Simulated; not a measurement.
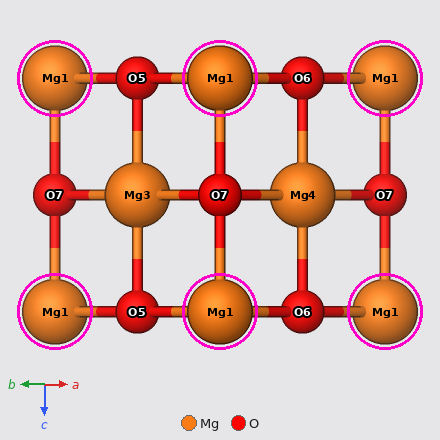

The system is MgO (Fm-3m, No. 225; 8 atoms in the cell); the picture shows the reference structure. One atom moved over a plane, all else fixed (x, y and z along the cube axes). First axis: shift of Mg1 along the Cartesian direction [1 1 0]. Second axis: shift of Mg1 along z. Nothing is relaxed (all other atoms fixed). The scan uses an 11 × 11 grid; 36 points were computed and 85 follow by symmetry. Points are written as (first, second). All energies are given in eV per cell relative to the lowest grid point. Theory: DFT LDA, scalar-relativistic, plane waves, PAW. Settings: cutoff 420 eV, k-mesh 6×6×6, gaussian smearing 0.05 eV, no spin polarisation.

Its coordinates:

```yaml
crystal:
  lattice:
    - [4.16071, 0.00000, 0.00000]
    - [0.00000, -4.16071, 0.00000]
    - [0.00000, 0.00000, -4.16071]
  atoms:
    - { symbol: Mg, position: [0.00000, 0.00000, 0.00000] }
    - { symbol: Mg, position: [0.50000, 0.50000, 0.00000] }
    - { symbol: Mg, position: [0.50000, 0.00000, 0.50000] }
    - { symbol: Mg, position: [0.00000, 0.50000, 0.50000] }
    - { symbol: O, position: [0.50000, 0.00000, 0.00000] }
    - { symbol: O, position: [0.00000, 0.50000, 0.00000] }
    - { symbol: O, position: [0.00000, 0.00000, 0.50000] }
    - { symbol: O, position: [0.50000, 0.50000, 0.50000] }
```

The input of one point:

```yaml
crystal:
  lattice:
    - [4.1607146133, 0.0, 0.0]
    - [0.0, -4.1607146133, 0.0]
    - [0.0, 0.0, -4.1607146133]
  atoms:
    - { symbol: Mg, position: [0.0, 1.0, 1.0] }
    - { symbol: Mg, position: [0.5, 0.5, 1.0] }
    - { symbol: Mg, position: [0.5, 1.0, 0.5] }
    - { symbol: Mg, position: [0.0, 0.5, 0.5] }
    - { symbol: O, position: [0.5, 0.0, 0.0] }
    - { symbol: O, position: [0.0, 0.5, 0.0] }
    - { symbol: O, position: [0.0, 0.0, 0.5] }
    - { symbol: O, position: [0.5, 0.5, 0.5] }
basis:
  ecutwfc: 420
kpoints:
  mp_grid: { grid: [6, 6, 6] }
hamiltonian:
  xc: lda
  pseudopotentials: { kind: paw, paw: { folder: soft_1 } }
scf:
  occupations: { method: gaussian, width: 0.05 }
output:
  forces: true
  stress: true
  eigenvalues: true
```

Range: shift of Mg1 along the Cartesian direction [1 1 0] from −0.520 to 0.520 Å; shift of Mg1 along z from −0.520 to 0.520 Å.

### Predict the map.

The lowest grid point is at (0.000 Å, 0.000 Å). No other kind of well shows on this grid. The highest grid point, (−0.520 Å, −0.520 Å), lies 3.05 eV above the lowest. Near the minimum the well is nearly round, with a curvature of about 10 eV/Å². The gap on the k-mesh is 5.0 eV at the lowest point and runs from 4.8 to 5.0 eV over the map.

```
second ↓, first →  −0.520  −0.416  −0.312  −0.208  −0.104  0.000  0.104  0.208  0.312  0.416  0.520
            0.520    3.05    2.74    2.54    2.42    2.36   2.34   2.36   2.42   2.54   2.74   3.05
            0.416    2.37    1.92    1.61    1.41    1.30   1.26   1.30   1.41   1.61   1.92   2.37
            0.312    1.97    1.44    1.06    0.81    0.66   0.62   0.66   0.81   1.06   1.44   1.97
            0.208    1.75    1.17    0.74    0.46    0.30   0.25   0.30   0.46   0.74   1.17   1.75
            0.104    1.65    1.03    0.59    0.29    0.11   0.06   0.11   0.29   0.59   1.03   1.65
            0.000    1.62    0.99    0.54    0.23    0.06   0.00   0.06   0.23   0.54   0.99   1.62
           −0.104    1.65    1.03    0.59    0.29    0.11   0.06   0.11   0.29   0.59   1.03   1.65
           −0.208    1.75    1.17    0.74    0.46    0.30   0.25   0.30   0.46   0.74   1.17   1.75
           −0.312    1.97    1.44    1.06    0.81    0.66   0.62   0.66   0.81   1.06   1.44   1.97
           −0.416    2.37    1.92    1.61    1.41    1.30   1.26   1.30   1.41   1.61   1.92   2.37
           −0.520    3.05    2.74    2.54    2.42    2.36   2.34   2.36   2.42   2.54   2.74   3.05
```

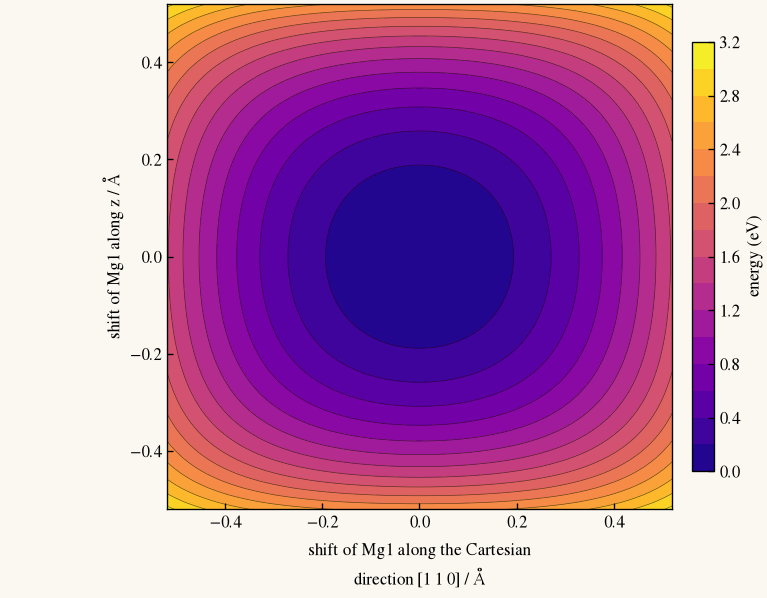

In the figure: filled contours. Between grid points the surface is interpolated.

Each point was launched as `dft run input.yaml --threads 2 --pin off --max-ram 4096MiB --backend cpu --events-out ev --progress --plain --runs-dir out`. The whole map (36 points run) took 9.6 min on 2 threads of Arm Neoverse N1 (shared host).
